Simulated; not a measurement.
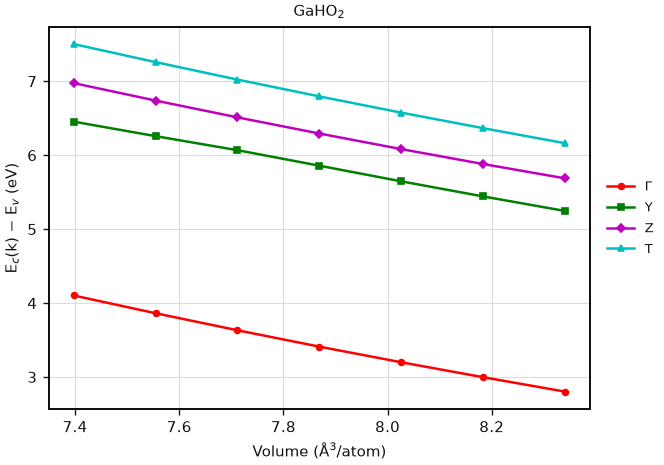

Lowest conduction level at each named k point, counted from the valence-band top at Γ. In reduced coordinates of the cell that was run, Y is (0, 0.5, 0), Z is (0, 0, 0.5) and T is (0, 0.5, 0.5).

System: GaHO₂, space group Pmn2_1 (No. 31), 8 atoms in the cell. The cell is scaled at fixed shape and fractional positions. At 7.87 Å³/atom, a = 2.96 Å, b = 4.33 Å, c = 4.90 Å, α = 90.00°, β = 90.00°, γ = 90.00°. PBE, built-in PAW, no spin polarisation, no spin-orbit coupling, 9×6×6 k mesh, 420 eV cutoff.

> How does each level move from 7.40 Å³/atom to 8.34 Å³/atom?

Γ falls by 1.30 eV, Y falls by 1.21 eV, Z falls by 1.29 eV and T falls by 1.34 eV.

> Which of these conduction levels is lowest, and does that change?

The lowest is the one at Γ, over the whole range, so among these points the gap stays direct.

> What are the deformation potentials dE/d ln V?

Straight lines against ln V have slopes of −10.8 eV at Γ, −10.1 eV at Y, −10.7 eV at Z and −11.2 eV at T.

The values:
| volume | Γ (eV) | Y (eV) | Z (eV) | T (eV) |
| --- | --- | --- | --- | --- |
| 7.40 Å³/atom | 4.10 | 6.46 | 6.98 | 7.50 |
| 7.55 Å³/atom | 3.86 | 6.26 | 6.74 | 7.26 |
| 7.71 Å³/atom | 3.63 | 6.07 | 6.51 | 7.02 |
| 7.87 Å³/atom | 3.41 | 5.86 | 6.29 | 6.80 |
| 8.03 Å³/atom | 3.20 | 5.65 | 6.08 | 6.58 |
| 8.18 Å³/atom | 3.00 | 5.44 | 5.88 | 6.37 |
| 8.34 Å³/atom | 2.80 | 5.25 | 5.69 | 6.16 |

LDA, GGA and most meta-GGA functionals understate gaps. The cell comes from a database of computed structures, and whether it is the stable form of this composition wasn't checked. A mesh with an odd division misses points of the zone boundary, where a smaller gap can lie.

Timing: 7 timed runs behind this (PBE single point; inputs of 8 atoms) needed 2.8 to 3.1 s of wall time each (median 2.9 s), on 4 threads of Arm Neoverse V2. Launch command: `dft run input.yaml --threads 4 --pin off --max-ram 10240MiB --backend cpu --events-out ev --progress --plain --runs-dir out`. The hosts were shared, so the times are rough. The program was a development build.
